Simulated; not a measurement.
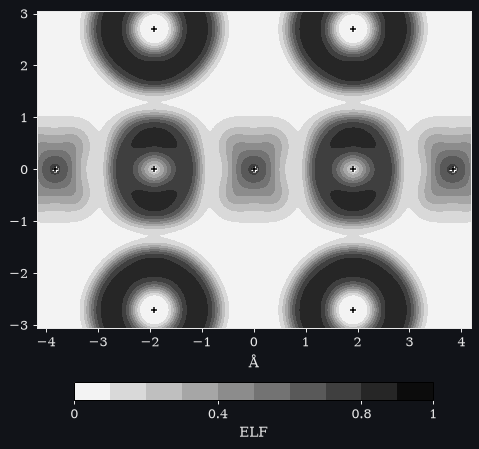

The electron localisation function on a plane through atoms (crosses mark nuclei in the plane).

Computed with an electronic-structure code, DFT, PAW plane waves, r2SCAN.

Candidates:
A. CuO, a = 5.16 Å, b = 5.16 Å, c = 5.16 Å, α = 33.56°, β = 33.56°, γ = 33.56°. Space group Fm-3m; built by placing these elements on a known structure type; computed pressure about −3 GPa in this cell; not the lowest SCF solution found, which lies 24 meV/atom lower; the program warned that a starting moment wasn't kept; spin-polarised, but the moments vanished.
B. LaNiO3, a = 3.83 Å, b = 3.83 Å, c = 3.83 Å, α = 90.00°, β = 90.00°, γ = 90.00°. Space group Pm-3m; built by placing these elements on a known structure type; site moments Ni: +1.0 μB in one cell of 5 atoms (parallel main moments, as the calculation's own cell holds one site of this kind); spin-polarised.
C. Cu, a = 3.63 Å, b = 3.63 Å, c = 3.63 Å, α = 90.00°, β = 90.00°, γ = 90.00°. Space group Fm-3m; computed pressure about −6 GPa in this cell; the program warned that no starting moments were given; spin-polarised, but the moments vanished.

Which candidate gave the map?

Answer. Candidate B: LaNiO3 on the (101) plane of the conventional cell, which holds Ni, O and La. Ni–O (1.91 Å): the ELF peaks at about 0.80 in the valence shell of O, 0.6 Å from its nucleus, and is about 0.20 at the midpoint; no shared electron pair shows on this line. La–O (2.71 Å): the ELF is about 0.10 at the midpoint (a largely ionic contact).

Run times: 3 timed runs behind this (inputs of 2 to 5 atoms) took 61 s to 1.7 min of wall time each, on one thread (processor not recorded). The program was a development build.
